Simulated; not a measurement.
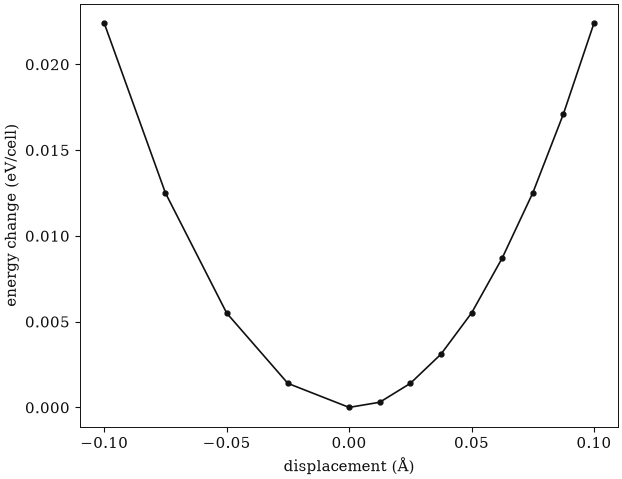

The picture above shows the energy change against displacement for ZnCu, space group Pm-3m (No. 221).

Starting cell:
```xyz
2
Lattice="2.9450 0.0000 0.0000 0.0000 2.9450 0.0000 0.0000 0.0000 2.9450" Properties=species:S:1:pos:R:3 pbc="T T T"
Zn    1.4725    1.4725    1.4725
Cu    0.0000    0.0000    0.0000
```

Calculation: all atoms of one element of a crystal moved along a line, all else fixed, by plane-wave density functional theory with PAW datasets, free energies less that of the undisturbed cell, pressure positive in compression; scalar-relativistic. Level: PBEsol, no spin polarisation.

```
       setting                                                value
   wave cutoff                                               420 eV
        k mesh                                             16×16×16
   occupations                                             Gaussian
smearing width                                              0.15 eV
       k shift                               (0, 0, 0) (mesh steps)
         start                                             as given
 moved element                                                   Cu
     direction  (-0.5774, -0.5774, -0.5774) (Cartesian unit vector)
```

The points at displacement −0.075, −0.025, 0.05 and 0.1 follow from computed ones by symmetry.

From this curve and the settings, what does the calculation give for the force along the direction (sum over moved atoms) and pressure at the same points?

The force along the direction (sum over moved atoms) falls from 0.4548 eV/Å at displacement −0.1000 Å to −0.4548 eV/Å at 0.1000 Å, and changes sign near 0.000 Å. The pressure goes from −4.139 GPa at displacement −0.1000 Å to −4.139 GPa at 0.1000 Å, not monotonically, with a low of −4.694 GPa at 0.0000 Å.

| displacement (Å) | force along the direction (sum over moved atoms) (eV/Å) | pressure (GPa) |
| --- | --- | --- |
| −0.1000 | 0.4548 | −4.139 |
| −0.0750 | 0.3371 | −4.383 |
| −0.0500 | 0.2227 | −4.556 |
| −0.0250 | 0.1109 | −4.660 |
| 0.0000 | 0.0000 | −4.694 |
| 0.0125 | −0.0553 | −4.686 |
| 0.0250 | −0.1109 | −4.660 |
| 0.0375 | −0.1666 | −4.616 |
| 0.0500 | −0.2227 | −4.556 |
| 0.0625 | −0.2796 | −4.478 |
| 0.0750 | −0.3371 | −4.383 |
| 0.0875 | −0.3954 | −4.270 |
| 0.1000 | −0.4548 | −4.139 |

Keep in mind: reference crystal is not relaxed.

Cost: 9 of the runs behind this (PBEsol single point; inputs of 2 atoms) took 9.9 to 30 s of wall time each (median 21 s), on one thread of Arm Neoverse N1 or Arm Neoverse V1. Launch command of the longest: `dft run input.yaml --threads 1 --pin off --max-ram 2560MiB --backend cpu --events-out ev --progress --plain --runs-dir out`. The hosts were shared, so the times are rough. The program was a development build.
